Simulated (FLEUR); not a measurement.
# A series of single points on Zr

System: Zr (P6₃/mmc, 2 atoms in the cell).
Method: Kohn-Sham DFT of a periodic cell, PBEsol, all-electron, no spin polarisation (FLEUR MaX-R8.1 (later development tree)).

The 7 runs differ only in the geometry, by an even scaling of the cell at fixed fractional positions. The structure derives from an entry of the Crystallography Open Database.

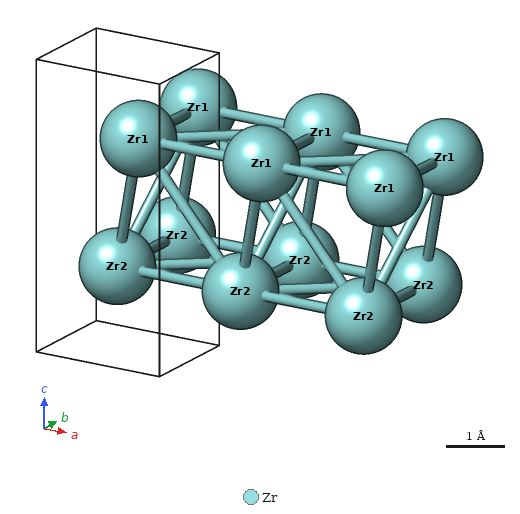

Figure 1. The structure of run 4 (ball-and-stick view of the cell of the calculation, repeated 3 × 2 × 1, seen slightly off an axis; atoms are numbered from 1 in the order of the input). An atom can appear more than once, as a periodic image.

## Input of run 4
```
<?xml version="1.0" encoding="UTF-8" standalone="no"?>
<fleurInput fleurInputVersion="0.39">
   <comment>
      Zr                                                                                                  
   </comment>
   <calculationSetup>
      <cutoffs Kmax="4.1" Gmax="12.7" GmaxXC="12.7" numbands="0"/>
      <scfLoop itmax="60" minDistance="0.00001" maxIterBroyd="15" imix="Anderson" alpha="0.05" precondParam="0.0" spinf="2.0" sdNocoIR="T"/>
      <coreElectrons ctail="T" frcor="F" kcrel="0" coretail_lmax="0"/>
      <xcFunctional name="PBEs" relativisticCorrections="F"/>
      <magnetism jspins="1"/>
      <soc l_soc="F" theta="0.0" phi="0.0" spav="F"/>
      <expertModes spex="0" secvar="F"/>
      <geometryOptimization l_f="T" forcealpha="1.0" forcemix="BFGS" epsdisp="0.0005" epsforce="0.0002"/>
      <ldaU l_linMix="F" mixParam="0.05" spinf="1.0"/>
   </calculationSetup>
   <cell>
      <bzIntegration valenceElectrons="24.0" mode="hist" fermiSmearingEnergy="0.00183747">
         <kPointListSelection listName="default-1"/>
         <!-- k-points included here -->
         <xi:include xmlns:xi="http://www.w3.org/2001/XInclude" href="kpts.xml"> </xi:include>
      </bzIntegration>
      <!-- symmetry operations included here -->
      <xi:include xmlns:xi="http://www.w3.org/2001/XInclude" href="sym.xml"> </xi:include>
      <bulkLattice scale="1.0">
         <bravaisMatrix>
            <row-1>    6.1075948347072000     0.0000000000000000     0.0000000000000000</row-1>
            <row-2>   -3.0537974173536000     5.2893322828198945     0.0000000000000000</row-2>
            <row-3>    0.0000000000000000     0.0000000000000000     9.7264203633161994</row-3>
         </bravaisMatrix>
      </bulkLattice>
   </cell>
   <atomSpecies>
      <species name="Zirconium (Zr)" element="Zr" atomicNumber="40">
         <mtSphere radius="2.66" gridPoints="879" logIncrement="0.015"/>
         <atomicCutoffs lmax="10" lnonsphr="10"/>
         <electronConfig flipSpins="F">
            <coreConfig>(1s1/2) (2s1/2) (2p1/2) (2p3/2) (3s1/2) (3p1/2) (3p3/2) (3d3/2) (3d5/2)</coreConfig>
            <valenceConfig>(4s1/2) (4p1/2) (4p3/2) (5s1/2) (4d3/2) (4d5/2)</valenceConfig>
            <stateOccupation state="(4d3/2)" spinUp="0.400000" spinDown="0.400000"/>
            <stateOccupation state="(4d5/2)" spinUp="0.600000" spinDown="0.600000"/>
         </electronConfig>
         <energyParameters s="5" p="5" d="4" f="4"/>
         <lo type="SCLO" l="0" n="4" eDeriv="0"/>
         <lo type="SCLO" l="1" n="4" eDeriv="0"/>
         <lo type="SCLO" l="1" n="4" eDeriv="1"/>
         <lo type="SCLO" l="2" n="4" eDeriv="2"/>
         <lo type="SCLO" l="3" n="4" eDeriv="2"/>
      </species>
   </atomSpecies>
   <atomGroups>
      <atomGroup species="Zirconium (Zr)">
         <relPos label="                   1">-1.000/3.000 1.000/3.000 -1.000/4.000</relPos>
         <relPos label="                   2">1.000/3.000 -1.000/3.000 1.000/4.000</relPos>
         <force calculate="T" relaxXYZ="TTT"/>
      </atomGroup>
   </atomGroups>
   <output dos="F" band="F" slice="F">
      <checks vchk="F" cdinf="F"/>
      <bandDOS minEnergy="-.5*Htr" maxEnergy="0.5*Htr" sigma="0.015" storeEVData="T"/>
      <vacuumDOS vacdos="F" integ="F" star="F" nstars="0" locx1="0.0" locy1="0.0" locx2="0.0" locy2="0.0" nstm="0" tworkf="0.0"/>
      <unfoldingBand unfoldBand="F" supercellX="1" supercellY="1" supercellZ="1"/>
      <plotting iplot="0" polar="F">
         <plot TwoD="T" vec1="  1.0  0.0  0.0" vec2="  0.0  1.0  0.0" vec3="  0.0  0.0  1.0" zero="  0.0  0.0  0.0" file="plot"/>
      </plotting>
      <chargeDensitySlicing numkpt="0" minEigenval="0.0" maxEigenval="0.0" nnne="0" pallst="F"/>
      <specialOutput eonly="F"/>
      <moessbauerParams electricFieldGradient="T" isomerShift="T" coreHyperfine="T" valenceHyperfine="T"/>
      <magneticCircularDichroism mcd="F" energyLo="-10.0" energyUp="0.0"/>
   </output>
  <!-- We include the file relax.xml here to enable relaxations (see documentation) -->
  <xi:include xmlns:xi="http://www.w3.org/2001/XInclude" href="relax.xml"> <xi:fallback/> </xi:include>
</fleurInput>
```

Command:
```bash
inpgen -f crystal.txt -profile fastHighL; fleur_MPI
```

Run 3 has the same physical settings and fractional positions; its lattice vectors (Å) are:
```
   3.210308    0.000000    0.000000
  -1.605154    2.780208    0.000000
   0.000000    0.000000    5.112455
```

## Results, with one run withheld

```tsv
run	volume per atom (Å³)	free energy per atom, from the lowest run given (meV)
1	21.884	5.02
2	22.350	0.00
3	22.815	?
4	23.281	7.95
5	23.746	19.91
6	24.212	36.62
7	24.678	57.68
```

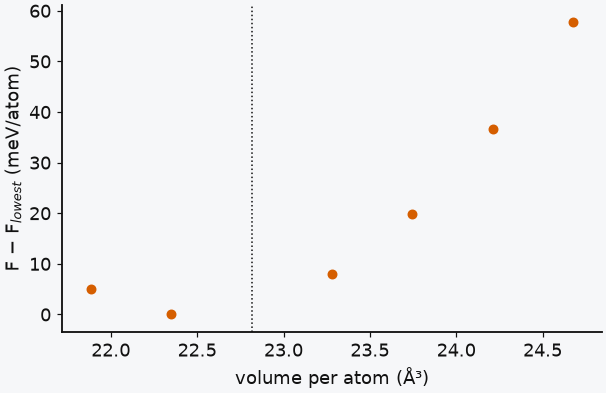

Figure 2. Free energy per atom of the runs given; the dotted line marks run 3.

What should run 3 give?

A cubic polynomial in V^(−2/3) (the Birch–Murnaghan form), fitted to the 6 runs given, misses them by under 0.01 meV per atom. With x = V^(−2/3) − 0.12250 Å⁻², it reads F = 8.841 − 6092.9 x + 1.0264e+06 x² − 2.8793e+06 x³ (meV per atom). At run 3 it gives 1.15 meV per atom, and the run itself gives 1.15. The fit has its minimum at 22.491 Å³ per atom, where V d²F/dV² gives 99.8 GPa. Cell shape and fractional positions are held, so this is the stiffness under even scaling; the relaxed bulk modulus wasn't computed.

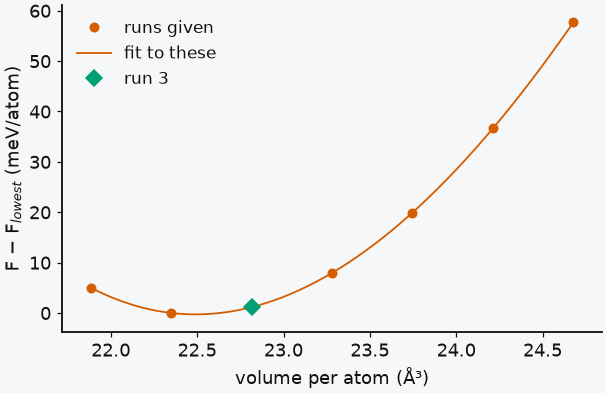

Figure 3. The fit and the withheld run.

## Output (run 3)
```
Welcome to FLEUR        (www.flapw.de)
      MaX-Release 8.1          (www.max-centre.eu)

 ========== k-point set info ==========
 Selected k-point list: default-1
 k-point list type: mesh
 9 x 9 x 5
 Number of k points: 36

 ------------Calculation Setup---------------------------
 Number of MPI-tasks      :            1
 Number of PE/node        :            1
 Number of OMP-threads    :            1
 Most efficient MPI parallelization for:
           1           2           3           4           6           9          12          18          36
 Additional eigenvalue parallelization possible
 Number of basis functions:          443
 Approximate size of matrices (H+S) per k-point:         0.003 GB
 --------------------------------------------------------

 Iteration:     1   Distance:       4.64051383 me/bohr^3

 Iteration:     2   Distance:       4.28004556 me/bohr^3

 Iteration:     3   Distance:       1.45034711 me/bohr^3

 Iteration:     4   Distance:       0.49191167 me/bohr^3

 Iteration:     5   Distance:       0.34448667 me/bohr^3

 Iteration:     6   Distance:       0.04050105 me/bohr^3

 Iteration:     7   Distance:       0.03950457 me/bohr^3

 Iteration:     8   Distance:       0.00350349 me/bohr^3

 Iteration:     9   Distance:       0.00052063 me/bohr^3

 Iteration:    10   Distance:       0.00046858 me/bohr^3

 Iteration:    11   Distance:       0.00007167 me/bohr^3

 Iteration:    12   Distance:       0.00001661 me/bohr^3

 Iteration:    13   Distance:       0.00001237 me/bohr^3

 Iteration:    14   Distance:       0.00000035 me/bohr^3

 ********************************************************************
 Run finished successfully
 Stop message:
   all done
 ********************************************************************
```

Wall time of the runs with 2 atoms in the input: PBEsol equation of state (6 runs), 50 to 57 s each; PBEsol single point, 80 s. They ran on one thread of Arm Neoverse N1. This isn't a like-for-like benchmark. The hosts were shared, so the times are rough.
